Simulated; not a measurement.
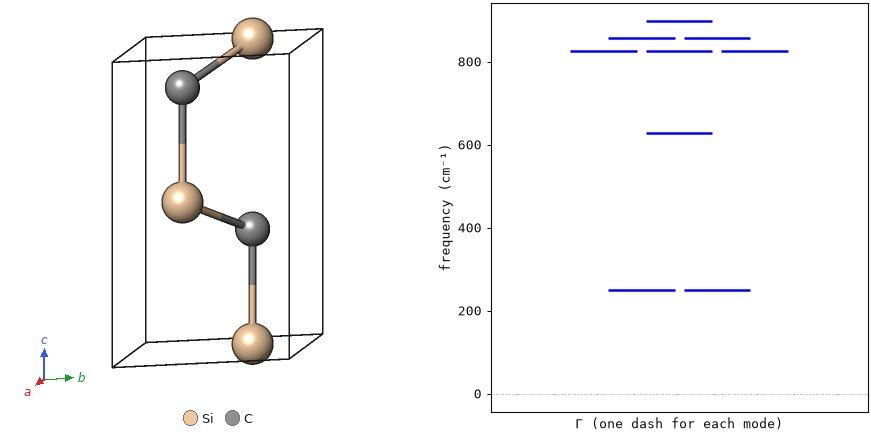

Plotted: zone-centre optical phonon frequencies (the three acoustic modes are left out) for SiC, space group P6_3mc (No. 186). The conventional cell is drawn beside the plot.

Starting cell:
```
Si C
1.0
     3.00503    0.00000    0.00000
    -1.50252    2.60243    0.00000
     0.00000    0.00000    4.92827
Si C
2 2
Direct
  0.33333 0.66667 0.00461
  0.66667 0.33333 0.50461
  0.33333 0.66667 0.38039
  0.66667 0.33333 0.88039
```

Calculation: harmonic phonon frequencies at the zone centre with atoms at rest in the given cell, without the long-range term of polar modes, the three translations left out, imaginary frequencies are negative; plane waves with PAW datasets, Γ-centred k mesh. Level: PBEsol, no spin polarisation.

- wave cutoff: 420 eV
- k mesh: 12×12×6
- occupations: fixed
- pressure: 18 GPa
- phonon method: linear response

> Are there unstable modes?

No frequency is imaginary, so the structure is stable to these displacements (zone-boundary modes weren't tested here).

> Where does the highest mode lie?

The highest mode lies at 896.9 cm⁻¹ (without the field of polar modes).

The computed values:

| frequency (cm⁻¹) |
| --- |
| 249.2 |
| 249.2 |
| 627.5 |
| 824.4 |
| 830.4 |
| 830.4 |
| 855.7 |
| 855.7 |
| 896.9 |

The PBEsol phonon run behind this took 68 s of wall time on one thread of Intel Xeon 6975P-C (Granite Rapids), with a peak memory of 0.8 GiB. Command: `dft run input.yaml --threads 1 --pin off --max-ram 3072MiB --backend cpu --events-out ev --progress --plain --runs-dir out`. The host was shared with other jobs. The program was a development build.
